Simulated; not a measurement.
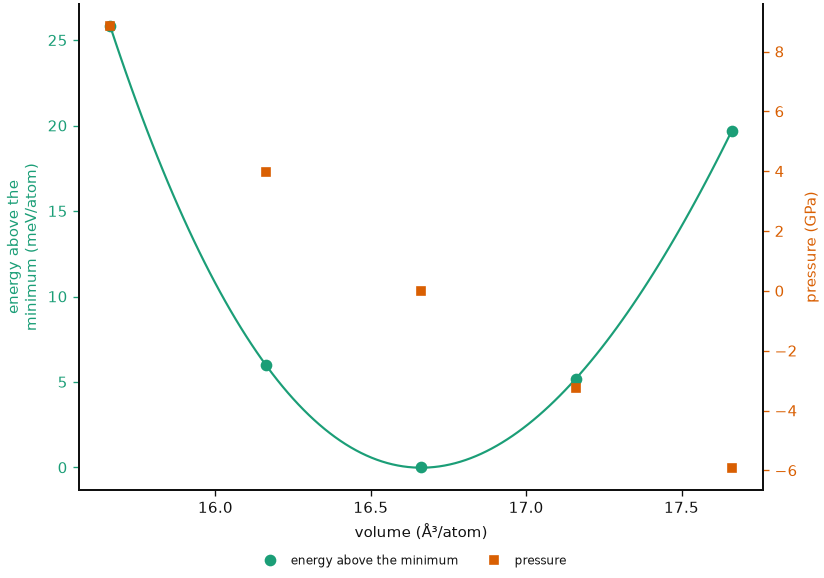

The picture above shows the energy above the minimum and pressure against volume for Ag, space group Fm-3m (No. 225).

Cell as given: a = 2.867 Å, b = 2.867 Å, c = 2.867 Å, α = 60.00°, β = 60.00°, γ = 60.00°; 1 atom.

Method: third-order Birch-Murnaghan fit to density functional energies at scaled volumes of the given relaxed cell, shape and atoms relaxed at each volume (as far as symmetry leaves them free); energies count from the fitted minimum; plane waves with PAW datasets, Γ-centred k mesh. Level: PBEsol, no spin polarisation.

wave cutoff 420 eV; k mesh 18×18×18; occupations Gaussian; smearing width 0.1 eV.

Give the fitted equation-of-state parameters.

Answer. A third-order Birch–Murnaghan fit gives V0 = 16.66 Å³/atom, B0 = 120 GPa and B′ = 5.7.

How does the pressure vary with volume?

Answer. It falls from 8.84 GPa at volume 15.662 Å³/atom to −5.91 GPa at 17.662 Å³/atom, and changes sign near 16.66 Å³/atom.

The computed values:

```csv
volume (Å³/atom),energy above the minimum (meV/atom),pressure (GPa)
15.662,25.8,8.84
16.162,6.0,3.99
16.662,0.0,0.00
17.162,5.2,-3.25
17.662,19.7,-5.91
```

Wall-clock times, where recorded: PBEsol single point (4 runs), 1.9 to 2 s each on one thread of Arm Neoverse V2; PBEsol cell relaxation, 4.2 s on 4 threads of Arm Neoverse V1. This isn't a like-for-like benchmark. The hosts were shared, and the program was a development build.
